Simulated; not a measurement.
Read the following structure.

```cif
data_structure
_symmetry_space_group_name_H-M 'P 1'
_symmetry_Int_Tables_number 1
_cell_length_a 4.0419
_cell_length_b 4.0419
_cell_length_c 4.1044
_cell_angle_alpha 90.000
_cell_angle_beta 90.000
_cell_angle_gamma 90.000
_cell_volume 67.05
loop_
_atom_site_label
_atom_site_type_symbol
_atom_site_fract_x
_atom_site_fract_y
_atom_site_fract_z
_atom_site_occupancy
O1 O 0.50000 0.00000 0.00000 1
O2 O 0.00000 0.50000 0.00000 1
O3 O 0.00000 0.00000 0.50000 1
Co1 Co 0.00000 0.00000 0.00000 1
O4 O 0.50000 0.50000 0.50000 1
Co2 Co 0.50000 0.50000 0.00000 1
Co3 Co 0.50000 0.00000 0.50000 1
Co4 Co 0.00000 0.50000 0.50000 1
```

Q: Say what kind of structure these coordinates give.

A: Its composition is CoO. Strictly the space group is I4/mmm (No. 139, within 0.01 Å). It is a distorted form of a face-centred cubic structure, space group Fm-3m (No. 225) within 0.25 Å: rock salt (NaCl type). Cell content 4 Co, 4 O; Z = 4. The polyhedra are CoO6 octahedra; they share corners and edges. About every O there are six Co in an octahedral arrangement at 2.02 to 2.05 Å. Each Co is bonded to six O in an octahedral arrangement at 2.02 to 2.05 Å. The bonds build a three-dimensional framework.

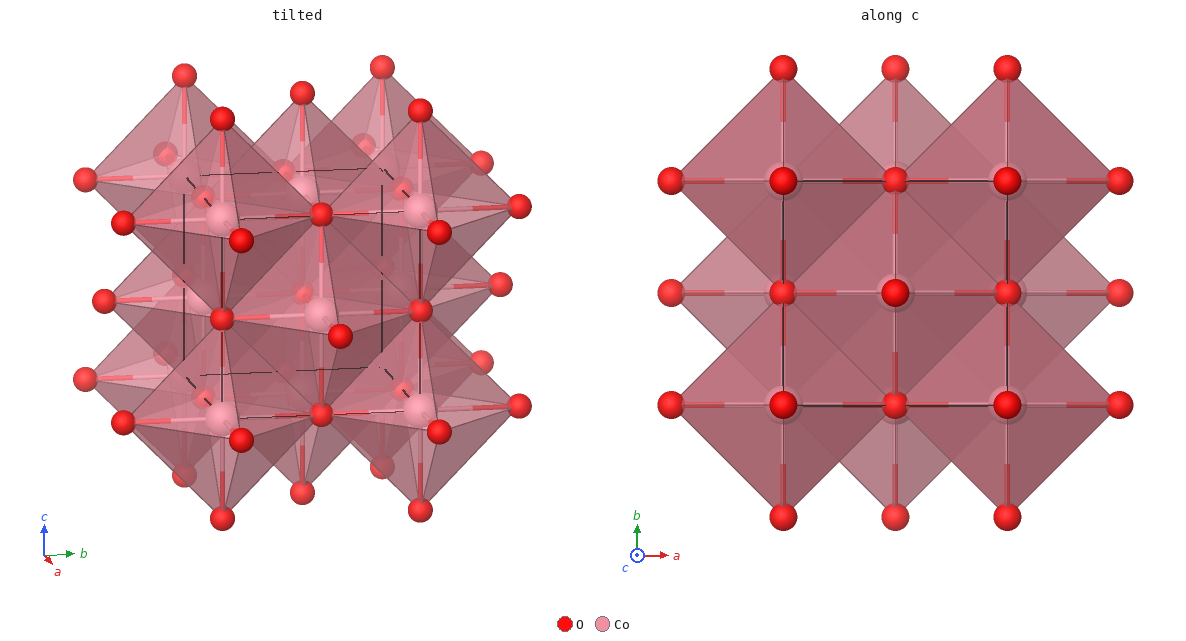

The image is a polyhedral drawing of a crystal, viewed slightly off an axis and along the c axis. The frame is the drawn cell (a repeat of the simulation cell); atoms at its boundary are shown with their periodic copies. Some neighbours outside the box are added.

Source of the structure: a structure as deposited in the Crystallography Open Database. The cell was then strained or its atoms displaced on purpose. It went into a calculation with the program.

At this level of theory the run's own cell isn't at rest (compressed, at 14 GPa), so its distances can differ from those at equilibrium, the more so the softer the solid.

Timing: the PBEsol single point behind this (2 atoms in its input) took 27 s of wall time on 2 threads of virtual AMD Turin (Zen 5), with a peak memory of 0.81 GiB. Launch command: `dft run input.yaml --threads 2 --pin off --max-ram 5120MiB --backend cpu --events-out ev --progress --plain --runs-dir out`. The host was shared with other jobs. The program was a development build.
